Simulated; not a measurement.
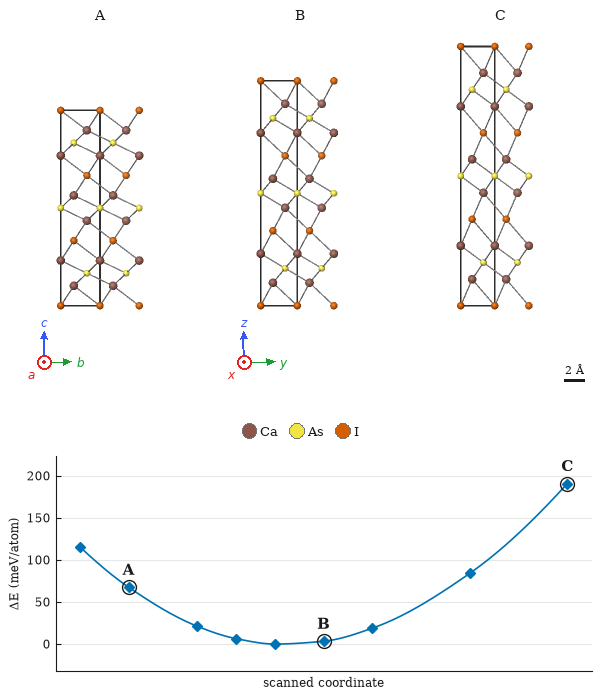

A scan of a crystal of Ca₂AsI (R-3m) along one coordinate. x, y and z are the Cartesian axes of the input. A ball-and-stick model of the conventional cell (3 times the calculation's cell), repeated 2 × 2 × 1 with one cell outlined, seen along the a axis. Lengths and directions refer to the drawn axes.

These are results of an electronic-structure code, DFT LDA, scalar-relativistic, plane waves, PAW, not measurements. Settings: plane-wave cutoff 420 eV; k-point mesh 12 × 12 × 12; occupations gaussian; smearing width 0.05 eV; no spin polarisation. Energies (free energies at the smearing named) are counted from the cell as listed in its source, which wasn't relaxed.

**What is being scanned?**

The ratio of the cell's length along z to its lengths across, counted as 1 for the reference, is changed at fixed volume (a c/a path), with the atoms kept at their fractional coordinates. In the frames the relative ratio is 0.85 (A), 1.05 (B), 1.30 (C). Of the computed points the lowest is at the relative ratio 1.00, 0.0 meV/atom. The end points stand at 115.5 meV/atom (0.80) and 190.8 meV/atom (1.30). The unrelaxed reference is under a pressure of −3.0 GPa. The distortion keeps the space group R-3m. At the relative ratio 1.30 the cell of the drawing goes a 4.397 → 4.029 Å, b 4.397 → 4.029 Å, c 22.290 → 26.550 Å.

Cost: 9 of the runs behind this (LDA single point; inputs of 4 atoms) needed 33 to 47 s of wall time each (median 34 s), on one thread of Arm Neoverse V2. Launch command: `dft run input.yaml --threads 1 --pin off --max-ram 2560MiB --backend cpu --events-out ev --progress --plain --runs-dir out`. The hosts were shared, so the times are rough. The program was a development build.
